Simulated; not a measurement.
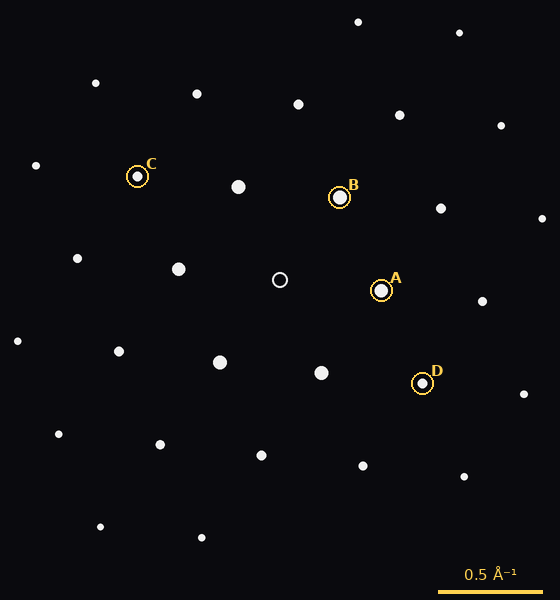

Simulated selected-area electron diffraction pattern (200 kV, kinematic approximation, thin crystal, B = 0.3 Å² for all atoms). The zone axis points towards the electron source and the pattern is seen from the source side.

SmP, space group Fm-3m (No. 225), a = 5.76 Å. Structure: the input geometry of an electronic-structure calculation (not necessarily at equilibrium).

Spot A is indexed -2 0 2 and spot B 0 -2 2.

Question: What are the indices of the remaining marked spots?

Answer: C = −2A + B = 4 -2 -2 (d = 1.176 Å). D = 2A − B = -4 2 2 (d = 1.176 Å).

Question: Which zone axis is this?

Answer: The cross product of A and B is parallel to [111]; every spot obeys hu + kv + lw = 0.

The calculation behind this (2 atoms in its input) took 10 s of wall time on 2 threads (processor not recorded). The program was a development build.
